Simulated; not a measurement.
**SnS: density, localisation and related maps**

```yaml
crystal:
  lattice:
    - [4.03625, 0.00000, 0.00000]
    - [0.00000, 11.31709, 0.00000]
    - [0.00000, 0.00000, 4.04045]
  atoms:
    - { symbol: Sn, position: [0.00000, 0.12348, 0.75000] }
    - { symbol: Sn, position: [0.50000, 0.62348, 0.75000] }
    - { symbol: Sn, position: [0.00000, 0.87652, 0.25000] }
    - { symbol: Sn, position: [0.50000, 0.37652, 0.25000] }
    - { symbol: S, position: [0.00000, 0.35221, 0.75000] }
    - { symbol: S, position: [0.50000, 0.85221, 0.75000] }
    - { symbol: S, position: [0.00000, 0.64779, 0.25000] }
    - { symbol: S, position: [0.50000, 0.14779, 0.25000] }
```

Space group Cmcm; a structure from a database of computed crystals, not necessarily the ambient phase; started from the database structure prototype, which need not be the ambient phase.

Computed with DFT, PBEsol, plane waves, PAW.

Core electrons are frozen (PAW), and the valence fields are smoothed inside the atomic spheres.

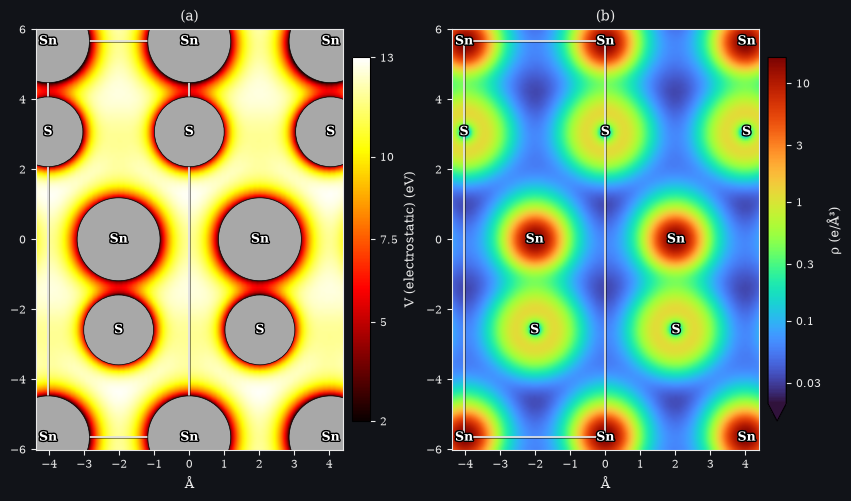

Figure 1. (a) electrostatic potential energy of an electron; (b) valence pseudo-density on the (001) plane of the conventional cell. Grey discs cover the atomic cores in the potential map.

Interpret the plot.

Answer.
- The plane passes through Sn and S nuclei.
- Sn–S (2.59 Å): ρ is about 0.42 e/Å³ halfway.
- Between the atoms the lowest density in this plane is 0.03 e/Å³.
- Outside the cores the potential energy rises away from the atoms and is highest about 1.8 Å from the nearest atoms; its zero is arbitrary.

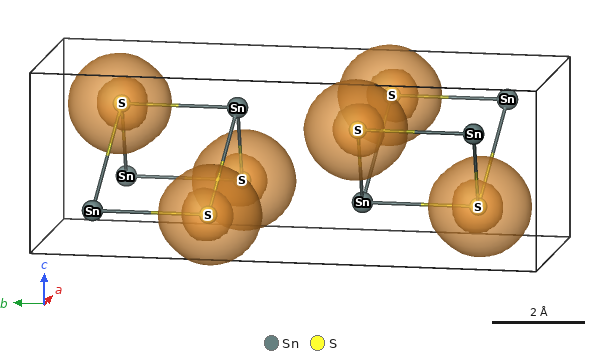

Figure 2. Isosurface of the electron localisation function at 0.75 (orange), seen at an oblique angle. Core shells and regions of very low density are left out. Sticks mark near contacts.

Where are the electrons localised?

Answer. The ELF exceeds this value in four regions wrapped around S (the valence shell of each), counted in one cell of 8 atoms. Any copies at cell faces, edges or corners count once.


Sn–S (2.59 Å): the ELF peaks at about 0.85 in the valence shell of S, 0.8 Å from its nucleus, and is about 0.50 at the midpoint. Sn–S (2.87 Å): the ELF peaks at about 0.85 in the valence shell of S, 0.8 Å from its nucleus, and drops to about 0.25 between the two atoms.

Time and hardware: the PBEsol single point behind this (4 atoms in its input) took 6.8 s (wall time) on 2 threads of AMD EPYC 7R13 (Zen 3), with a peak memory of 0.72 GiB. Command: `dft run input.yaml --threads 2 --pin off --max-ram 20275MiB --backend cpu --events-out ev --progress --plain --runs-dir out`. The host was shared with other jobs. The program was a development build.
